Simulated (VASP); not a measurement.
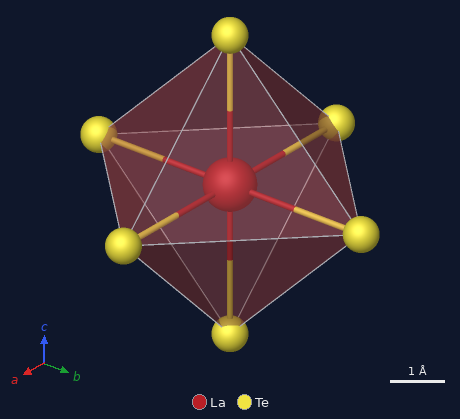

Coordination of La in LaTe (Fm-3m). The shape measure S (0 to 100) is the computed least-squares distance from an ideal polyhedron; S = 0 means ideal. Source: coordinates from a relaxation with VASP Kohn-Sham DFT of a periodic cell, PBEsol with D3(BJ), VASP PAW PBE potentials, recommended (VASP 6.6.1).

Name the coordination polyhedron and say how regular it is.

LaTe6: an essentially ideal octahedron (coordination number 6, S = 0.00; next best trigonal prism, S = 16.7).

Does the central atom sit at the centroid of its ligands?

Yes, to within 0.01 Å; the site symmetry is m-3m.

How long are the bonds?

6 × La–Te 3.15 Å. The next neighbour, not counted, lies at 4.46 Å.

Timing: the PBEsol+D3(BJ) cell relaxation behind this (2 atoms in its input) took 5.4 min of wall time on one MPI rank of AMD EPYC 7R43 (Zen 3). Launch command: `mpirun -np 1 vasp_std > vasp.out`. The host was shared, so the time is rough.
